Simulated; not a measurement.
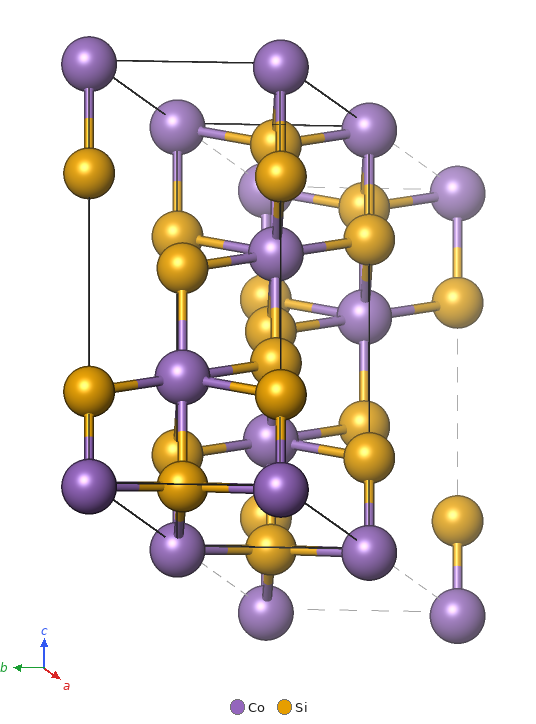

Shown here is a ball-and-stick view of the crystal, taken from a general direction. A 2×1×1 array of cells is drawn; the conventional unit cell has the solid edges.

CoSi$_{2}$, space group P3m1 (No. 156), a = 3.76 Å, b = 3.76 Å, c = 8.90 Å, α = 90.00°, β = 90.00°, γ = 120.00°.

Run with DFT PBEsol, scalar-relativistic, plane waves, PAW and these settings: a 420 eV plane-wave basis, k-points about 0.14 Å⁻¹ apart, Gaussian smearing of 0.15 eV, no spin polarisation (a spin-restricted run, not always the ground state).

### Metal or not?

No gap: in this calculation bands cross the Fermi level.

### Which way would the volume go on relaxing?

The computed pressure is 8.8 GPa (compressed: it would expand).

Provenance: a structure as deposited in the Crystallography Open Database. The crystal was then opened or pressed together across a cut. An electronic-structure calculation with the program was run on it.

At this level of theory the run's own cell isn't at rest (compressed, at 9 GPa and forces up to 4.2 eV/Å), so its distances can differ from those at equilibrium, the more so the softer the solid.

Run time: the PBEsol single point behind this (9 atoms in its input) took 29 s on 2 threads of Arm Neoverse V1, with a peak memory of 0.62 GiB. The command was `dft run input.yaml --threads 2 --pin off --max-ram 5120MiB --backend cpu --events-out ev --progress --plain --runs-dir out`. The host was shared, and the program was a development build.
